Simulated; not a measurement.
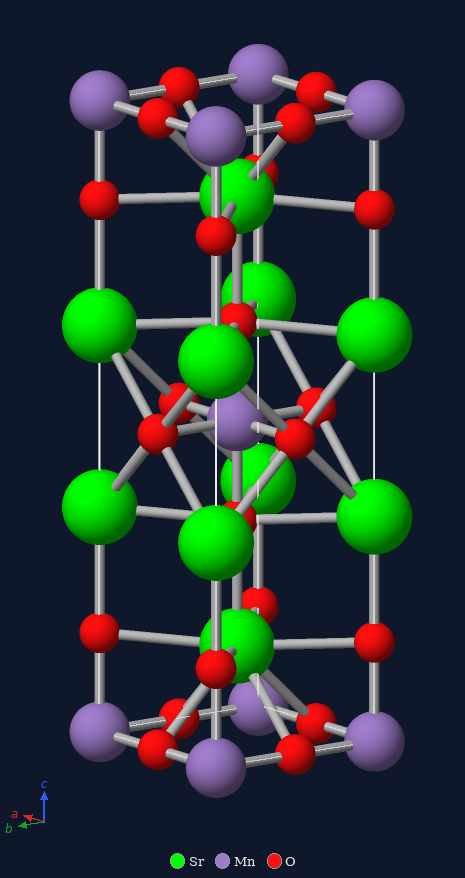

Crystal structure, ball-and-stick style, seen from a general direction. The edges of the conventional unit cell are marked.

Connected in the drawing: Mn–O up to 2.42 Å, O–Sr up to 3.20 Å (cut-off distances).

Find the formula by counting the atoms in the cell.

Sr2MnO4. The cell holds 4 Sr, 2 Mn, 8 O, counting shared atoms by their share.

Name the space group.

I4/mmm (No. 139), with Sr on 4e, Mn on 2a, O on 4c and O on 4e.

Give the prototype.

K₂NiF₄ type.

What is Sr bonded to?

Each Sr has nine O.

Describe the environment of the Mn atoms.

Six O in an octahedral arrangement.

Where the cell comes from: a structure as deposited in the Crystallography Open Database, scaled to 98.6 % of the listed volume. No relaxation was applied. The program was used for an electronic-structure calculation on it.

At this level of theory the cell isn't at rest (compressed, at 5 GPa), so its distances can differ from those at equilibrium, the more so the softer the solid.

The run behind this (14 atoms in its input) needed 95 s of wall time on 2 threads of AMD EPYC 9R45 (Zen 5), with a peak memory of 1.5 GiB. The host was shared with other jobs. The program was a development build.
